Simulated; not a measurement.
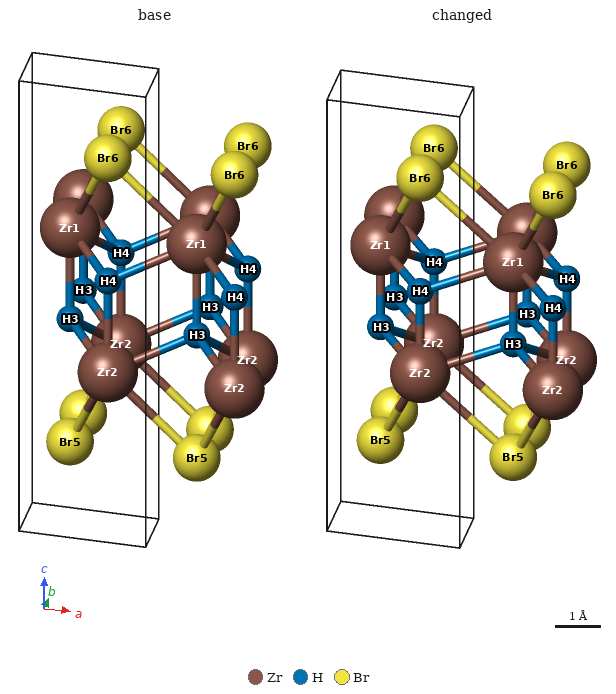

Left: crystalline ZrHBr (set up in P-3m1) in its unrelaxed database cell. Right: the same structure after one change, at the same scale. A ball-and-stick model of the cell of the calculation, repeated 2 × 2 × 1 with one cell outlined, seen from a free direction.

Computed with DFT PBEsol, scalar-relativistic, plane waves, PAW. (plane-wave cutoff 420 eV; k-point mesh 12 × 12 × 4; occupations gaussian; smearing width 0.1 eV; no spin polarisation)

Which change leads from the left to the right?

Answer. The cell is strained by −4.2 % along c and +4.8 % across it (volume +5.2 %) and atoms are displaced by up to 0.14 Å (root mean square over those that move 0.10 Å) relative to the cell: Br5 0.09 Å along +c, H3 0.01 Å along −c, Zr2 0.14 Å along +c. No relaxation follows.

How do the computed properties respond?

Answer. Near-neighbour distances before and after: H–Zr 2.070 → 1.851 Å, Br–Zr 2.763 → 2.811 Å, H–Zr 2.176 → 2.200 Å. The space group stays P-3m1 (No. 164). The energy rises by 81.0 meV per atom. Pressure: −4.2 GPa before, −3.7 GPa after. The principal stresses (compression positive) are 3.2 GPa along c and −7.1 GPa across it. The largest forces, 1.6 eV/Å, act on Zr1 and Zr2; on Zr1 it points along +c. The forces point partly back along the displacements (cosine −0.59). Both are metals.

Run times: of two timed runs behind this (PBEsol single point; inputs of 6 atoms), the shorter needed 6.2 s of wall time and the longer 6.6 s, on one thread (processor not recorded). Launch command: `dft run input.yaml --threads 1 --pin off --max-ram 1331MiB --backend cpu --events-out ev --progress --plain --runs-dir out`. The program was a development build.
